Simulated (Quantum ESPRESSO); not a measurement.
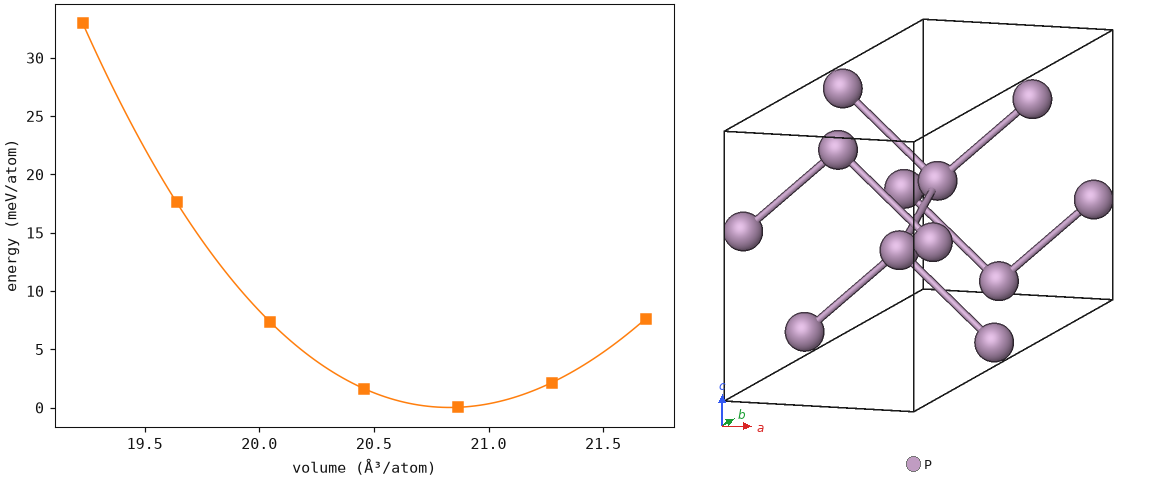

**Figure.** Energy against volume for P, space group Cmce (No. 64). The conventional cell is drawn beside the plot.

A third-order Birch–Murnaghan fit gives V0 = 20.83 Å³/atom, B0 = 74.6 GPa and B′ = 4.2. The energy is 32.95 meV/atom at volume 19.23 Å³/atom and 7.60 meV/atom at 21.69 Å³/atom; the lowest computed point is at volume 20.87 Å³/atom (0.02 meV/atom), in a single well.

Method: plane-wave DFT, no spin polarisation; energies at scaled volumes of the given cell, shape and fractions fixed, counted from the fit's minimum, third-order Birch-Murnaghan fit (Quantum ESPRESSO 7.5). Level: r2SCAN.

```
       setting         value
        k mesh         7×7×5
   occupations   Fermi–Dirac
smearing width       0.05 eV
    potentials  SG15 PBE 1.2
   wave cutoff      598.6 eV
density cutoff       2395 eV
```

Cell as given: a = 5.708 Å, b = 5.708 Å, c = 4.544 Å, α = 90.00°, β = 90.00°, γ = 146.44°; 4 atoms.

Note: potentials made for another functional; the atomic fractions, and in a volume scan the shape, are frozen while scaling, which makes layered, chain and framework solids too stiff.

The r2SCAN equation of state behind this (4 atoms in its input) took 23 min (wall time) on 2 MPI ranks of Arm Neoverse V1. Command: `OMP_NUM_THREADS=1 mpirun -n 2 pw.x -nk 2 -in pw.in > pw.out`. The host was shared, so the time is rough.
